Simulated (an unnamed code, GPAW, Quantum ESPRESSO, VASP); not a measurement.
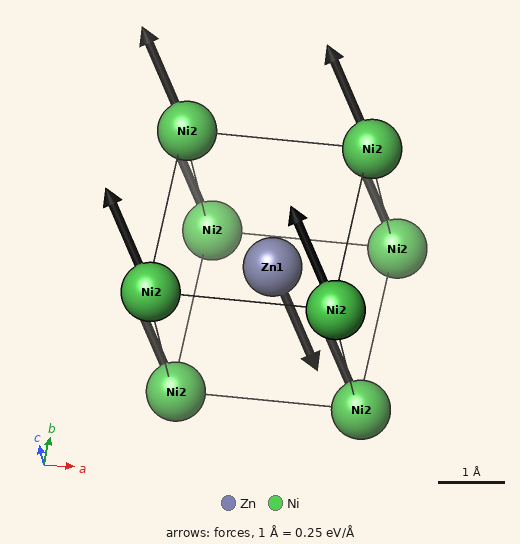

ZnNi (2 atoms) with its atoms moved off their places at random, by some hundredths of an ångström. The arrows are the forces from unnamed-code LAPW (all-electron). The parent cell is a structure as deposited in the Crystallography Open Database.

```
Zn Ni
1.0
     2.90830    0.00000    0.00000
     0.00000    2.90830    0.00000
     0.00000    0.00000    2.90830
Zn Ni
1 1
Direct
  0.50771 0.51846 0.50057
  0.01689 0.00479 0.99024
```

The same cell was run in four programs or potential sets. Alike in all runs: functional PBE; k mesh 9 × 9 × 9 on the run's cell of 2 atoms; occupations fermi-dirac, width 0.05 eV; collinear spin, ferromagnetic start; no spin-orbit coupling. The table gives the Cartesian components of the force on Zn1; with the net force removed, that on Ni2 is equal and opposite.

| program | Fx on Zn1 (eV/Å) | Fy on Zn1 (eV/Å) | Fz on Zn1 (eV/Å) |
| --- | --- | --- | --- |
| unnamed-code LAPW (all-electron) | 0.155 | -0.230 | -0.174 |
| Quantum ESPRESSO (SSSP 1.3 efficiency) | ? | ? | ? |
| VASP (PBE potentials, release 64 Zn, Ni) | 0.156 | -0.232 | -0.176 |
| GPAW (PAW data 1.2.1) | 0.161 | -0.238 | -0.180 |

### What does Quantum ESPRESSO (SSSP 1.3 efficiency) give?

(0.156, -0.231, -0.175) eV/Å on Zn1. The medians of the other rows are 0.156, -0.232, -0.176 eV/Å.

### How well do the programs agree?

The size of the force spans 0.328 to 0.339 eV/Å. Against the median force vectors, the rows deviate by 0.001 eV/Å rms as a rule, and GPAW (PAW data 1.2.1) most, by 0.009 eV/Å. With one functional throughout, the spread comes from potentials, basis sets and numerical settings. Deviations count direction as well as size.

Time and hardware:

- unnamed code: 81 s of wall time on 2 threads of an AMD EPYC 9R45 (Zen 5), started by `dft run input.yaml --threads 2 --pin off --max-ram 5120MiB --backend cpu --events-out ev --progress --plain --runs-dir out`.
- Quantum ESPRESSO: on 1 thread of an Arm Neoverse V1, started by `OMP_NUM_THREADS=1 pw.x -in pw.in > pw.out`.
- VASP: on 1 core of an Intel Xeon Platinum 8488C (Sapphire Rapids), started by `mpirun -np 1 vasp_std > vasp.out`.
- GPAW: on 1 thread of an Arm Neoverse V2, started by `OMP_NUM_THREADS=1 python run.py`.

Time is that of a single run on a host shared with other jobs, which can slow it. A run may also have computed things that aren't shown. The unnamed code was a development build. Quantum ESPRESSO was version 7.5.
